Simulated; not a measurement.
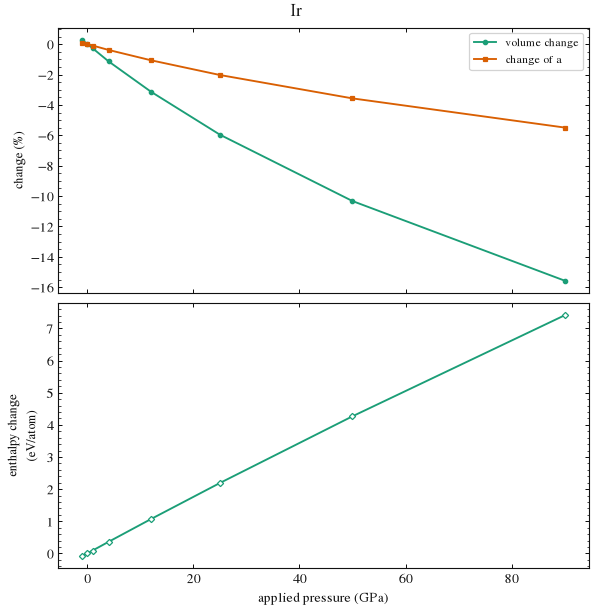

Plotted: volume change, change of a and enthalpy change against applied pressure for Ir, space group Fm-3m (No. 225).

Cell as given: a = 2.737 Å, b = 2.737 Å, c = 2.737 Å, α = 60.00°, β = 60.00°, γ = 60.00°; 1 atom.

Method: volume, enthalpy and cell of a crystal along a series of hydrostatic pressures at zero temperature, keeping its symmetry; changes are against the given cell; the k mesh follows the cell and the gap; plane waves with PAW datasets, Γ-centred k mesh; energies extrapolated to zero smearing. Level: PBE, no spin polarisation.

- wave cutoff: 420 eV
- occupations: Gaussian
- k mesh at zero pressure: 18×18×18
- smearing width at zero pressure: 0.1 eV

The change of b equals the change of a; the change of c equals the change of a.

> What does the volume change do across the range?

It falls from 0.30 % at applied pressure −1 GPa to −15.57 % at 90 GPa.

> What does the change of a do across the range?

It falls from 0.10 % at applied pressure −1 GPa to −5.49 % at 90 GPa.

> What does the enthalpy change do across the range?

It rises from −0.09 eV/atom at applied pressure −1 GPa to 7.41 eV/atom at 90 GPa.

> Is there a gap?

No, the levels on the k mesh show a metal at every point.

Caveats: far from the equilibrium volume.

Cost: 8 timed runs behind this needed 12 to 32 s of wall time each (median 22 s), on one thread of Arm Neoverse N1 or Intel Xeon at 2.5 GHz (Skylake/Cascade Lake). For example: PBE cell relaxation, 18 s. Launch command of the longest: `dft run input.yaml --threads 1 --pin off --max-ram 2560MiB --backend cpu --events-out ev --progress --plain --runs-dir out`. The hosts were shared, so the times are rough. The program was a development build.
